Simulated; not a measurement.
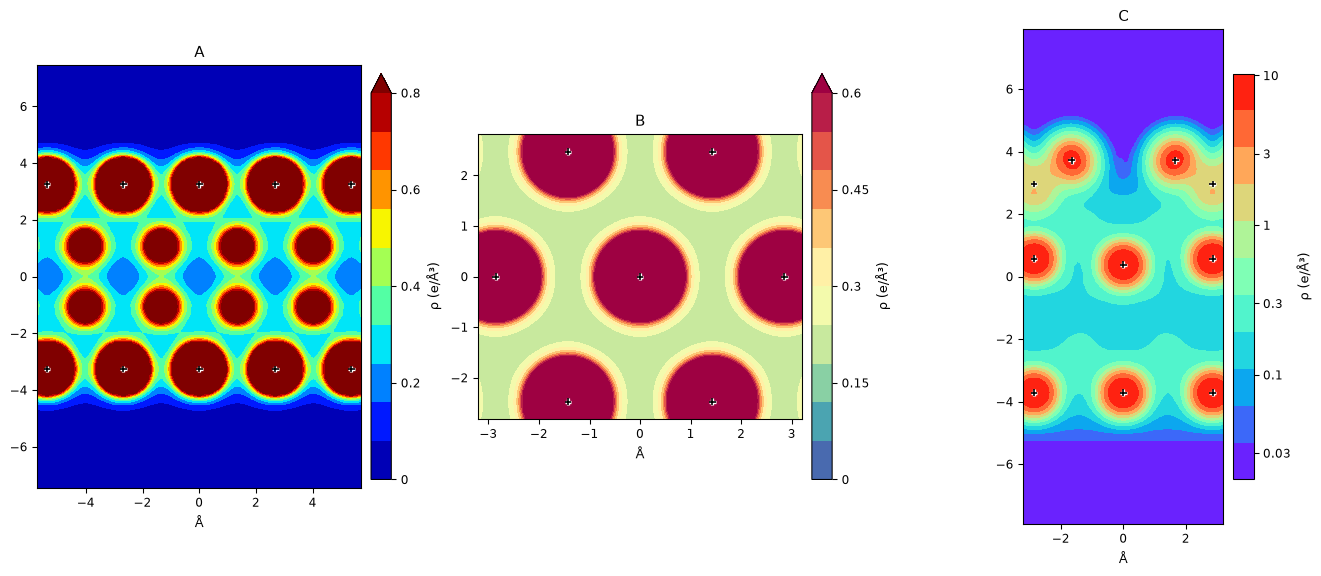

The valence pseudo-density of 3 systems, each on a plane through atoms (crosses mark nuclei in the plane).

All numbers below come from DFT PBE+D3(BJ), scalar-relativistic, plane waves, PAW.

System 1: Rh (slab), the (100) plane of the calculation cell, a cut from vacuum to vacuum. Computed without spin polarisation.

```
CELL_PARAMETERS angstrom
5.36480 0.00000 0.00000
-2.68240 4.64605 0.00000
0.00000 0.00000 23.57051
ATOMIC_POSITIONS crystal
Rh 0.33333 0.16667 0.36062
Rh 0.33333 0.66667 0.36062
Rh 0.83333 0.16667 0.36062
Rh 0.83333 0.66667 0.36062
Rh 0.66667 0.33333 0.45354
Rh 0.66667 0.83333 0.45354
Rh 0.16667 0.33333 0.45354
Rh 0.16667 0.83333 0.45354
Rh 0.00000 0.50000 0.54485
Rh 0.00000 0.00000 0.54485
Rh 0.50000 0.50000 0.54485
Rh 0.50000 0.00000 0.54485
Rh 0.33333 0.66667 0.63707
Rh 0.33333 0.16667 0.63707
Rh 0.83333 0.66667 0.63707
Rh 0.83333 0.16667 0.63707
```

System 2: Ti, the (111) plane of the conventional cell. Space group Fm-3m; computed without spin polarisation.

System 3: Ti16CO2 (slab), the (100) plane of the calculation cell, a cut from vacuum to vacuum. Relaxed with some atoms held in place (force components of up to 0.6 eV/Å remain on those); computed without spin polarisation.

```yaml
crystal:
  lattice:
    - [5.71028, 0.00000, 0.00000]
    - [0.00000, 5.71028, 0.00000]
    - [0.00000, 0.00000, 24.13467]
  atoms:
    - { symbol: Ti, position: [0.25000, 0.25000, 0.33147] }
    - { symbol: Ti, position: [0.25000, 0.75000, 0.33147] }
    - { symbol: Ti, position: [0.75000, 0.25000, 0.33147] }
    - { symbol: Ti, position: [0.75000, 0.75000, 0.33147] }
    - { symbol: Ti, position: [0.50000, 0.50000, 0.41512] }
    - { symbol: Ti, position: [0.50000, 0.00000, 0.41512] }
    - { symbol: Ti, position: [0.00000, 0.50000, 0.41512] }
    - { symbol: Ti, position: [0.00000, 0.00000, 0.41512] }
    - { symbol: Ti, position: [0.75001, 0.74997, 0.50913] }
    - { symbol: Ti, position: [0.75005, 0.24995, 0.50138] }
    - { symbol: Ti, position: [0.24997, 0.75003, 0.49946] }
    - { symbol: Ti, position: [0.25002, 0.25008, 0.49911] }
    - { symbol: Ti, position: [0.99240, 0.02722, 0.58617] }
    - { symbol: Ti, position: [0.02707, 0.51874, 0.58421] }
    - { symbol: Ti, position: [0.47307, 0.98132, 0.58419] }
    - { symbol: Ti, position: [0.50773, 0.47284, 0.58616] }
    - { symbol: O, position: [0.73568, 0.95967, 0.63959] }
    - { symbol: C, position: [0.75004, 0.75002, 0.60833] }
    - { symbol: O, position: [0.76445, 0.54041, 0.63959] }
```

> Which map belongs to which system?

Panel A is system 1, Rh: the plane holds Rh. Panel B is system 2, Ti: the plane holds Ti. Ti–Ti (2.86 Å): ρ at the midpoint is about 0.2 e/Å³. Panel C is system 3, Ti16CO2: the plane holds Ti, O and C. C–O (1.42 Å): ρ at the midpoint is about 2 e/Å³.

Wall times: PBE+D3(BJ) cell relaxation, 2.9 s on 4 threads of Intel Xeon at 2.7 GHz; PBE+D3(BJ) relaxation (2 runs, 16 to 19 atoms), 38 s to 10 min each on 4 threads of Intel Xeon 6975P-C (Granite Rapids). Launch command: `dft run input.yaml --threads 4 --pin off --max-ram 10240MiB --backend cpu --events-out ev --progress --plain --runs-dir out`. This isn't a like-for-like benchmark. The hosts were shared, so the times are rough. The program was a development build.
